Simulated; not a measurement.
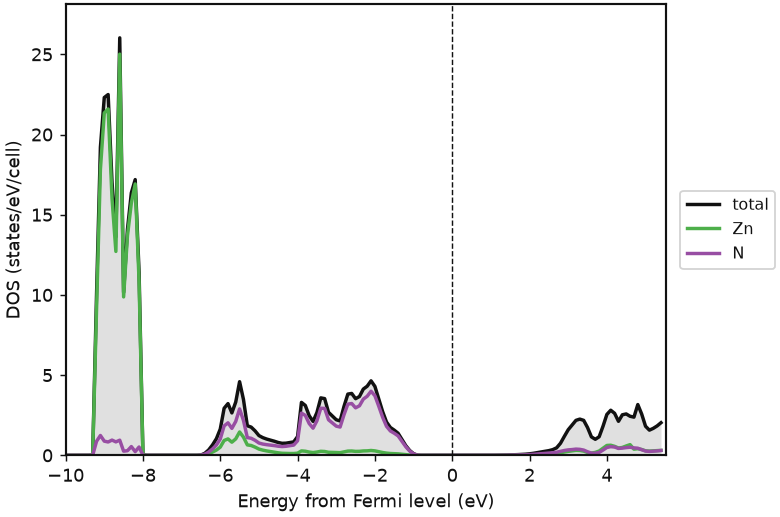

Describe the figure.

Density of states of CaZn2N2, space group P-3m1 (No. 164), 5 atoms in the cell. DFT HSE06, scalar-relativistic, plane waves, PAW, no spin polarisation, 6×6×4 k mesh, 420 eV cutoff. Energies are counted from the Fermi level. The partial curves are projected on Löwdin-orthogonalised atomic shells; they sum to less than the total at higher energies, where shells without a projector contribute.

There is a gap; over the k points computed it is 1.75 eV. By projected weight, the top eV of the valence band is N almost alone. The upper group of valence states starts about 5.5 eV under the valence-band top (which lies at −0.9 eV on this axis), with a gap beneath it; it holds about 12 electrons a cell. The tallest peak in the window is at −8.6 eV; by projected weight it is Zn almost alone.

Time and hardware: the HSE06 single point behind this (5 atoms in its input) took 7.4 min of wall time on 2 threads of Arm Neoverse V1, with a peak memory of 1.9 GiB. The host was shared, and the program was a development build.
